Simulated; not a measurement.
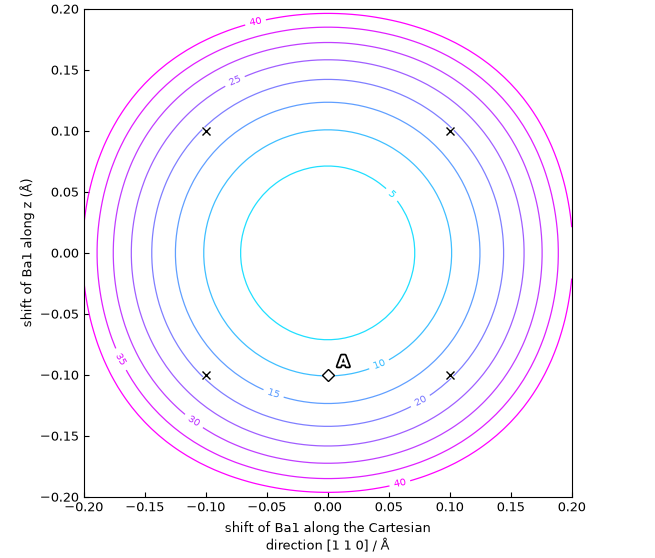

BaS (Fm-3m, No. 225; 2 atoms in the cell). 
- Atom Ba1 is moved over a plane while all other atoms and the cell stay fixed (its periodic images move with it) (x, y and z along the cube axes).
- The first coordinate is: shift of Ba1 along the Cartesian direction [1 1 0]; the second: shift of Ba1 along z.
- Grid: 5 × 5 points; 8 points were computed and 13 follow by symmetry. At 4 points there is no value.
- Points are written as (first, second).
- Energies are in meV per cell, from the lowest grid point.
- The reference cell is the one listed in the database, not relaxed at this level.
- All numbers below come from DFT PBE, scalar-relativistic, plane waves, PAW. Settings: cutoff 420 eV, k-mesh 8×8×8, gaussian smearing 0.05 eV, no spin polarisation.

Drawn: contour lines labelled in meV (none above 40), crosses at grid points without a value, the point A. Between grid points the surface is interpolated.

**Is A at rest? If not, where is it pushed?**

A, at (0.0 Å, −0.1 Å), is not a stationary point. The computed force is 0.2 eV/Å in the plane, pointing up in the picture (components 0.00 and 0.20 eV/Å).
